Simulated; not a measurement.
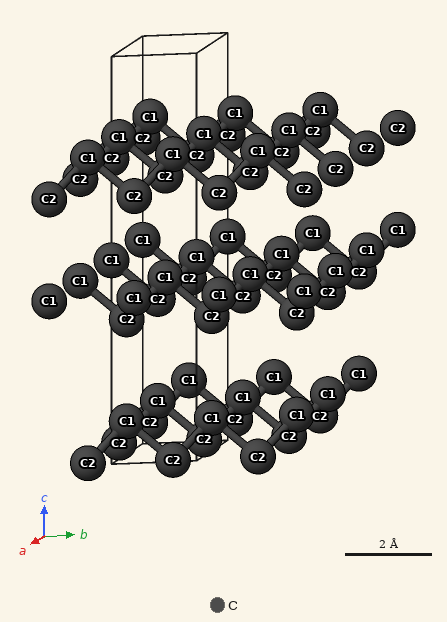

Figure 1. The input geometry of run A (ball-and-stick view of the cell 3 times as large as that of the calculation, set on its symmetry axes, repeated 3 × 3 × 1, seen slightly off an axis; atoms are numbered from 1 in the order of the input). Near neighbours in the crystal (not all of them lie inside the picture): C has 3 C at 1.42 Å.

# Two runs on C

System: C (R-3m, 2 atoms in the cell).
Method of run A: DFT LDA, scalar-relativistic, plane waves, PAW, no spin polarisation.

The structure derives from an entry of the Crystallography Open Database. Text and figures count atoms from 1; the logs count them from 0 in places.

**Input, run A**
```yaml
crystal:
  lattice:
    - [0.943657012, 2.3591425301, 2.3591425301]
    - [2.3591425301, 0.943657012, 2.3591425301]
    - [2.3591425301, 2.3591425301, 0.943657012]
  atoms:
    - { symbol: C, position: [0.5, 0.5, 0.5] }
    - { symbol: C, position: [0.75, 0.75, 0.75] }
basis:
  ecutwfc: 420
kpoints:
  mp_grid: { grid: [12, 12, 12] }
hamiltonian:
  xc: lda
scf:
  occupations: { method: gaussian, width: 0.05 }
output:
  forces: true
  stress: true
  eigenvalues: true
```

Launched with:
```bash
dft run input.yaml --threads 1 --pin off --max-ram 2560MiB --backend cpu --events-out ev --progress --plain --runs-dir out
```

Hardware: 1 thread of Intel Xeon @ 2.70GHz, 189 GiB of memory available, shared host.

**Output, shortened to warnings, some set-up lines, iterations and results (run A)**
```
Basis set: ecut = 420 eV, 221 PW (Γ), FFT grids on a1−a3, a2−a3, a3
Symmetry: 12 space group operations
k-points: 189 of 1728
Initial density: superposition of atomic densities (neutral atoms: chi_scale 0, normalization atom), corrected by the library's trained network
[...]
SCF iter   1: F=—  HF=-478.128958 eV  |F-HF|=—  |Δ(HF+E_count)|=         —  Δρ=2.31e-2  dr2=3.75e-2  ethr=1.77e-3  ⟨swp⟩=5.1  Hψ=10537  notcnv=0
SCF iter   2: F=—  HF=-478.121804 eV  |F-HF|=—  |Δ(HF+E_count)|=   7.15e-3  Δρ=1.15e-2  dr2=9.97e-3  ethr=4.69e-4  ⟨swp⟩=1.0  Hψ=3024  notcnv=0
SCF iter   3: F=—  HF=-478.119860 eV  |F-HF|=—  |Δ(HF+E_count)|=   1.94e-3  Δρ=1.54e-3  dr2=1.66e-4  ethr=1.25e-4  ⟨swp⟩=2.8  Hψ=2623  notcnv=0  defer=22
SCF iter   4: F=—  HF=-478.119835 eV  |F-HF|=—  |Δ(HF+E_count)|=   2.58e-5  Δρ=4.55e-4  dr2=2.61e-5  ethr=2.08e-6  ⟨swp⟩=2.3  Hψ=1940  notcnv=0  defer=22
SCF iter   5: F=—  HF=-478.119829 eV  |F-HF|=—  |Δ(HF+E_count)|=   5.26e-6  Δρ=1.39e-4  dr2=2.38e-6  ethr=3.26e-7  ⟨swp⟩=1.2  Hψ=1545  notcnv=0  defer=22
SCF iter   6: F=-478.119829 eV  HF=-478.119829 eV  |F-HF|=3.77e-8  |Δ(HF+E_count)|=   5.77e-7  Δρ=1.85e-5  dr2=4.89e-8  ethr=1.25e-9  ⟨swp⟩=4.0  Hψ=6307  notcnv=0
SCF 1 converged in 6 iterations: F = -478.119829 eV  dr2 = 4.89e-8
SCF converged after 6 iterations
Free energy (F): -478.119829 eV
Harris-Foulkes:  -478.119829 eV  (|F-HF|=3.77e-8)
Internal energy: -478.118232 eV  (E = F + TS)
E sigma→0 (E₀):  -478.119030 eV
Entropy (-TS):   -0.001597 eV (-0.798 meV/atom)
Fermi energy:    12.871845 eV
--- Per-component energies (eV) ---
  E_band       = 28.455689
  E_kinetic    = 193.670093
  E_local      = -208.154827  (includes V_loc(G=0)·N_el)
  E_nonlocal   = 60.393674
  E_hartree    = 60.329032
  E_xc         = -98.875462
  E_vxc        = -123.114568  (∫ρ·V_xc dr)
  E_paw        = -183.585764  (= ΣΔE_a)
  E_vpaw       = -14.993901  (= ΣTr[D̂ρ^β])
  E_aug_tail   = 0.000013  (compensation charges beyond the density's cutoff)
  E_ewald      = -302.020656
  E_core_change = 0.125665  (= ΣΔE_core)
  E_smearing   = -0.001597  (= −TS)
  E_closure    = -0.000000  (closes the sum)
  Σ components = -478.119829   (vs F -478.119829, Δ=0.00e0)
--- Forces (eV/Å), atoms counted from 1 ---
  atom   1  C     -0.51273352    -0.51273352    -0.51273352
  atom   2  C      0.51273352     0.51273352     0.51273352
  max |Σ_I F_I| component: 1.11e-16 eV/Å
--- Stress (GPa, compression-positive) ---
      131.959606     -99.559257     -99.559257
      -99.559257     131.959606     -99.559257
      -99.559257     -99.559257     131.959606
  P = ⅓ Tr σ = 131.9596 GPa (1319.596 kbar)
```

The input of run B differs as follows (lines with − go, lines with + come):
```diff
+  max_iter: 50
+magnetization:
+  spin_polarized: true
+  initial_magnetization: 1
```

Predict how the results change.

The energy is the same within 0.01 meV per atom. With spin allowed, the absolute moment of the cell comes to 0.00 μB. The SCF takes 17 iterations against 6. The two runs start from different initial densities, which also moves the count.

**Output, shortened to warnings, some set-up lines, iterations and results (run B)**
```
WARN: the starting moments were not kept: the SCF closed with an absolute magnetisation of 3.4e-6 μB, where they sum to 1 μB in size (2 sites). That is at most 0.1 of that sum. Measured as dr2_m measures the in/out step, that magnetisation stands 5.1e-12 eV from none, at or under the dr2_threshold of 1.0e-7 eV: it is no larger than a step whose dr2_m would equal this threshold. The system may …
Basis set: ecut = 420 eV, 221 PW (Γ), FFT grids on a1−a3, a2−a3, a3
Symmetry: 12 space group operations
k-points: 189 of 1728
Initial density: superposition of atomic densities (chi_scale 0.1, normalization cell)
[...]
SCF iter   1: F=—  HF=-478.301379 eV  |F-HF|=—  |Δ(HF+E_count)|=         —  Δρ=7.77e-2 (↑7.59e-2 ↓7.77e-2)  dr2=2.44e0  dr2_m=8.01e-2  M=1.000 μB ∫|m|=1.000 μB  β_m=1.00  …
SCF iter   2: F=—  HF=-478.455417 eV  |F-HF|=—  |Δ(HF+E_count)|=         —  Δρ=7.54e-2 (↑5.76e-2 ↓7.54e-2)  dr2=1.47e0  dr2_m=1.63e-1  M=0.277 μB ∫|m|=0.278 μB  β_m=0.30  …
SCF iter   3: F=—  HF=-478.077439 eV  |F-HF|=—  |Δ(HF+E_count)|=   3.78e-1  Δρ=4.41e-2 (↑3.25e-2 ↓4.41e-2)  dr2=2.35e-1  dr2_m=8.78e-2  M=0.267 μB ∫|m|=0.267 μB  β_m=0.30  …
SCF iter   4: F=—  HF=-478.055250 eV  |F-HF|=—  |Δ(HF+E_count)|=   2.22e-2  Δρ=2.88e-2 (↑2.23e-2 ↓2.88e-2)  dr2=2.07e-2  dr2_m=6.04e-2  M=0.206 μB ∫|m|=0.206 μB  β_m=0.30  …
SCF iter   5: F=—  HF=-478.078668 eV  |F-HF|=—  |Δ(HF+E_count)|=   2.34e-2  Δρ=1.96e-2 (↑1.96e-2 ↓1.96e-2)  dr2=1.76e-4  dr2_m=3.98e-2  M=0.167 μB ∫|m|=0.167 μB  β_m=0.30  …
[... 8 lines ...]
SCF iter  14: F=—  HF=-478.119828 eV  |F-HF|=—  |Δ(HF+E_count)|=   1.34e-6  Δρ=4.44e-5 (↑4.44e-5 ↓4.33e-5)  dr2=2.39e-8  dr2_m=1.96e-7  M=-0.001 μB ∫|m|=0.001 μB  β_m=0.96  …
SCF iter  15: F=—  HF=-478.119829 eV  |F-HF|=—  |Δ(HF+E_count)|=   3.09e-7  Δρ=1.56e-5 (↑1.47e-5 ↓1.56e-5)  dr2=1.08e-9  dr2_m=2.36e-8  M=-0.000 μB ∫|m|=0.000 μB  β_m=0.98  …
SCF iter  16: F=—  HF=-478.119829 eV  |F-HF|=—  |Δ(HF+E_count)|=   4.12e-8  Δρ=3.13e-6 (↑3.13e-6 ↓3.09e-6)  dr2=4.61e-11  dr2_m=9.95e-10  M=-0.000 μB ∫|m|=0.000 μB  β_m=0.99  …
SCF iter  17: F=-478.119829 eV  HF=-478.119829 eV  |F-HF|=5.68e-13  |Δ(HF+E_count)|=   1.79e-9  Δρ=1.46e-7 (↑1.11e-7 ↓1.46e-7)  dr2=8.53e-13  dr2_m=1.60e-12  M=-0.000 μB …
SCF 1 converged in 17 iterations: F = -478.119829 eV  dr2 = 8.53e-13
WARN: the starting moments were not kept: the SCF closed with an absolute magnetisation of 3.4e-6 μB, where they sum to 1 μB in size (2 sites). That is at most 0.1 of that sum. Measured as dr2_m measures the in/out step, that magnetisation stands 5.1e-12 eV from none, at or under the dr2_threshold …
SCF converged after 17 iterations
Magnetization: -0.0000 μB (4.0000 up, 4.0000 down)
Absolute magnetization: 0.0000 μB (∫|ρ↑−ρ↓|, with the PAW one-centre terms)
Spin contamination: 0.0000 ħ² per cell (⟨S²⟩ above its minimum at these occupations)
Per-site moments (μB) at R_I (Å): [(-9.387060434185535e-7, 0.5838877762093749), (-9.387060433928568e-7, 0.5838877762093749)]
Free energy (F): -478.119829 eV
Harris-Foulkes:  -478.119829 eV  (|F-HF|=5.68e-13)
Internal energy: -478.118232 eV  (E = F + TS)
E sigma→0 (E₀):  -478.119030 eV
Entropy (-TS):   -0.001597 eV (-0.798 meV/atom)
Fermi energy:    12.871949 eV
--- Per-component energies (eV) ---
  E_band       = 28.456688
  E_kinetic    = 193.668938
  E_local      = -208.151772  (includes V_loc(G=0)·N_el)
  E_nonlocal   = 60.393410
  E_hartree    = 60.327098
  E_xc         = -98.875301
  E_vxc        = -123.114360  (∫ρ·V_xc dr)
  E_paw        = -183.585627  (= ΣΔE_a)
  E_vpaw       = -14.993751  (= ΣTr[D̂ρ^β])
[...]
```

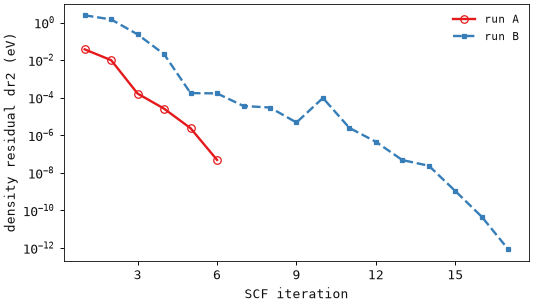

Figure 2. Convergence of the two runs: density residual dr2 against the SCF iteration. Run A takes 6 iterations in all, and run B takes 17.

**The two runs side by side**

```tsv
quantity	run A	run B
outcome	converged	converged
free energy per atom (eV)	−239.0599	−239.0599
energy per atom, smearing taken to zero (eV)	−239.0595	−239.0595
gap on the mesh (eV)	0.00	0.00
pressure (GPa)	131.96	131.96
largest force (eV/Å)	0.888	0.887
SCF iterations	6	17
irreducible k-points	189	189
plane waves at Γ	221	221
net moment of the cell (μB)	–	0.00
absolute moment of the cell (μB)	–	0.00
wall time (shared host)	1.4 s	5.1 s
```

For run A: The cell is under a pressure of 132 GPa at this level, so it is not at its volume of zero pressure. For run B: This input holds a deliberate fault: a spin that needn't suit the system (`magnetization`). It hardly changed the energy here: the run converged to that of the sound run within 1 meV per atom. Warnings: starting moments were lost or changed.
